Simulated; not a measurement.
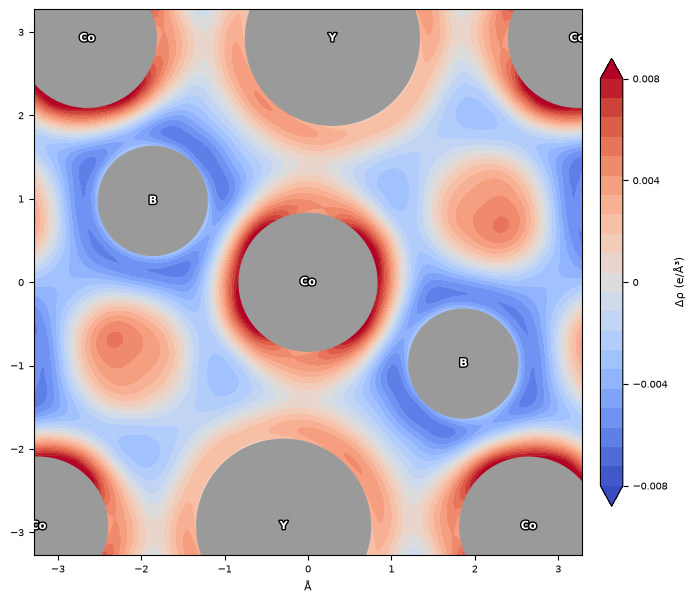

YCo3B2: difference of two self-consistent densities at the same geometry, ρ(LDA) − ρ(PBE), on the (111) plane of the conventional cell. Grey discs cover the cores, where the PAW densities can't be compared. Cores are masked to 1.0 Å (Y), 0.8 Å (Co) and 0.7 Å (B).

Space group P6/mmm; spin-polarised.

Both runs: unnamed code, scalar-relativistic, plane waves and PAW, same cutoff, k-points and PAW files (made with PBE).

```yaml
crystal:
  lattice:
    - [5.03300, 0.00000, 0.00000]
    - [-2.51650, 4.35871, 0.00000]
    - [0.00000, 0.00000, 3.03800]
  atoms:
    - { symbol: Y, position: [0.00000, 0.00000, 0.00000] }
    - { symbol: Co, position: [0.50000, 0.00000, 0.50000] }
    - { symbol: Co, position: [0.50000, 0.50000, 0.50000] }
    - { symbol: Co, position: [0.00000, 0.50000, 0.50000] }
    - { symbol: B, position: [0.33333, 0.66667, 0.00000] }
    - { symbol: B, position: [0.66667, 0.33333, 0.00000] }
```

> What differs between the two levels of theory?

Against PBE, and outside the masked cores, the largest gain lies at the edge of the masked core of Co, and the largest loss, 0.006 e/Å³, lies 0.8 Å from a boron nucleus.
- Bader charges are Y +1.56, Co −0.21 and B −0.47 e with PBE and Y +1.52, Co −0.27 and B −0.36 e with LDA. Among metals such charges hang on how the charge between the atoms is shared out.
- At this volume the pressure is −4 GPa with PBE and −16 GPa with LDA.

Timing: of two timed runs behind this (inputs of 6 atoms), the shorter needed 47 s of wall time and the longer 61 s, on 2 threads of Arm Neoverse V1. Launch command: `dft run input.yaml --threads 2 --pin off --max-ram 4096MiB --backend cpu --events-out ev --progress --plain --runs-dir out`. The hosts were shared with other jobs. The program was a development build.
